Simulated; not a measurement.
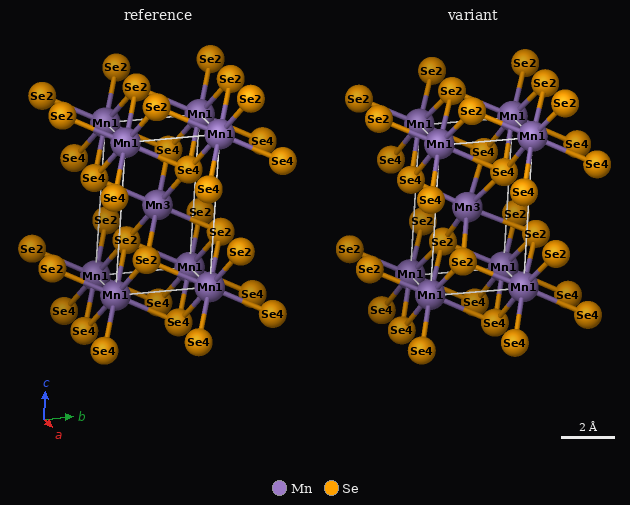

Left: solid MnSe (built on the MnSe-type type). Right: the same structure after one change, at the same scale. The picture is a ball-and-stick view of the reduced cell, seen slightly off an axis. Lengths and directions refer to the drawn axes.

Computed with DFT PBE, scalar-relativistic, plane waves, PAW. Set-up: plane-wave cutoff 420 eV; k-point mesh 10 × 10 × 5; occupations gaussian; smearing width 0.05 eV; collinear spin.

Q: What distinguishes the right structure from the left one?

A: The cell is strained by +1.2 % roughly along a, −0.7 % along [0 2 −1], −1.7 % along [1 −2 −1] (volume −1.2 %) and atoms are displaced by up to 0.17 Å (root mean square over those that move 0.12 Å) relative to the cell: Mn3 0.17 Å roughly along [2 −3 0], Se4 0.11 Å roughly along [−3 3 −1]. No relaxation follows.

Q: What does the change do?

A: Some distances before and after: Mn–Se 2.699 → 2.447 to 2.918 Å. The space group (tolerance 0.01 Å) goes from R-3m (No. 166) to P1 (No. 1). It costs 28.0 meV per atom. Pressure: 0.0 GPa before, 2.0 GPa after. The principal stresses (compression positive) are 4.4 GPa along [−1 3 −1], 1.7 GPa along [1 −1 −1], −0.2 GPa along a. The largest force is 0.68 eV/Å, on Se4, roughly along [1 −3 1]. The forces mostly point back along the displacements (cosine −0.88). The absolute magnetisation per cell goes from 8.86 to 8.78 μB (net moment 0.00 and 0.00 μB).

Wall-clock times with 4 atoms in the input: PBE single point, 56 s; PBE elastic-constant run, 76 s. They ran on 4 threads of Arm Neoverse V2. Launch command: `dft run input.yaml --threads 4 --pin off --max-ram 7168MiB --backend cpu --events-out ev --progress --plain --runs-dir out`. The times give a sense of scale, and aren't a controlled comparison. The hosts were shared, and the program was a development build.
